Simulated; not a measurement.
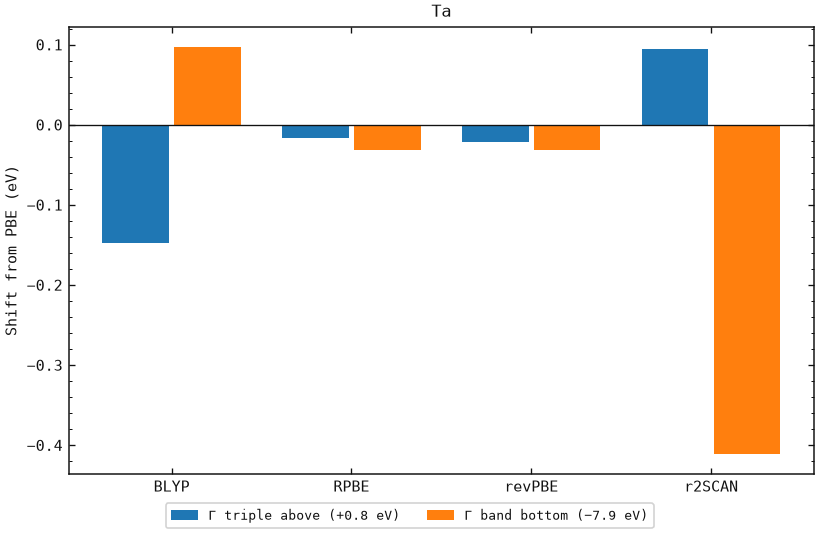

Levels near the Fermi level of bcc Ta, space group Im-3m (No. 229), 1 atom in the primitive cell (cubic a = 3.303 Å), a metal, by five methods on one cell, as shifts from PBE. Each level is counted from the Fermi level of its run and named by k point, degeneracy (spin aside) and side; the legend gives its PBE energy; the band bottom is the lowest valence level above the core-like shells.

> Which method departs most from PBE, and how?

r2SCAN: it moves Γ triple above by +0.09 eV and Γ band bottom by −0.41 eV. At these levels the other methods stay within 0.15 eV of PBE.

> How does the occupied bandwidth compare?

The Fermi level lies 7.77 eV (BLYP), 7.87 eV (PBE), 7.90 eV (RPBE), 7.90 eV (revPBE) and 8.28 eV (r2SCAN) above the band bottom.

```csv
method,Γ triple above (eV),Γ band bottom (eV)
BLYP,0.62,−7.77
PBE,0.77,−7.87
RPBE,0.75,−7.90
revPBE,0.75,−7.90
r2SCAN,0.86,−8.28
```

Settings. BLYP: all-electron LAPW, 11×11×11 k mesh, Fermi-Dirac smearing of 0.05 eV. PBE: all-electron LAPW, 11×11×11 k mesh, Gaussian smearing of 0.024 eV. RPBE: all-electron LAPW, 11×11×11 k mesh, Fermi-Dirac smearing of 0.05 eV. revPBE: all-electron LAPW, 11×11×11 k mesh, Fermi-Dirac smearing of 0.05 eV. r2SCAN: all-electron LAPW, 11×11×11 k mesh, Fermi-Dirac smearing of 0.05 eV. No run carries moments or holds spin-orbit coupling.

Spin-orbit coupling is left out, which matters for Ta. The meshes or smearings differ, which moves the Fermi levels.

Wall times: BLYP band structure, 6.7 s; PBE single point, 7.2 s; RPBE band structure, 9.8 s; r2SCAN band structure, 10 s; revPBE band structure, 23 s. They ran on one thread of various Arm Neoverse and Intel Xeon processors. Launch command: `dft run input.yaml --threads 1 --pin off --max-ram 3072MiB --backend cpu --events-out ev --progress --plain --runs-dir out`. The times give a sense of scale, and aren't a controlled comparison. The hosts were shared with other jobs. The program was a development build.
